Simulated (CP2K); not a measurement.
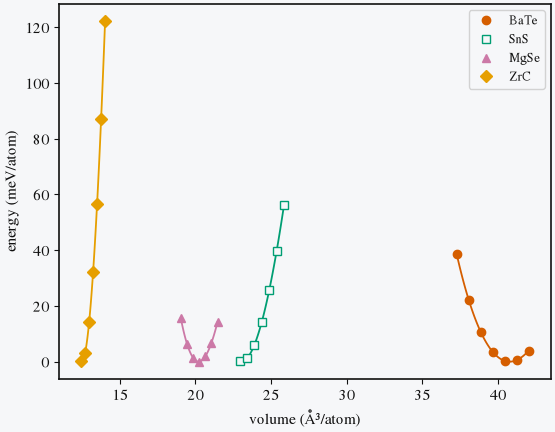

The picture above shows the energy against volume, with one curve for each compound, for BaTe, MgSe, SnS and ZrC (all in space group Fm-3m (No. 225)).

Calculation (CP2K 2026.2): DFT in Gaussian orbitals with a plane-wave density, no spin polarisation; energies at scaled volumes of the given cell, shape and fractions fixed, counted from the fit's minimum, third-order Birch-Murnaghan fit. Level: LDA.

```csv
setting,value
occupations,Fermi–Dirac
potentials,GTH PADE with UZH TZVP basis
```

Settings that differ: BaTe: density cutoff 6120 eV, k mesh 7×7×7, smearing width 0.0259 eV; SnS: density cutoff 6120 eV, k mesh 8×8×8, smearing width 0.1 eV; MgSe: density cutoff 19000 eV, k mesh 8×8×8, smearing width 0.05 eV; ZrC: density cutoff 6120 eV, k mesh 10×10×10, smearing width 0.01 eV.

### Order the curves by fitted equilibrium volume, smallest first.

ZrC 12.472, MgSe 20.208, SnS 23.032, BaTe 40.781 Å³/atom.

Note: the fit and the printed pressures don't fully agree, or the minimum lies near the end of the range (ZrC).

Time and hardware: 4 timed runs behind this (LDA equation of state; inputs of 2 atoms) needed 1.8 to 25 min of wall time each, on one thread of various Arm Neoverse and Intel Xeon processors. The hosts were shared, so the times are rough.
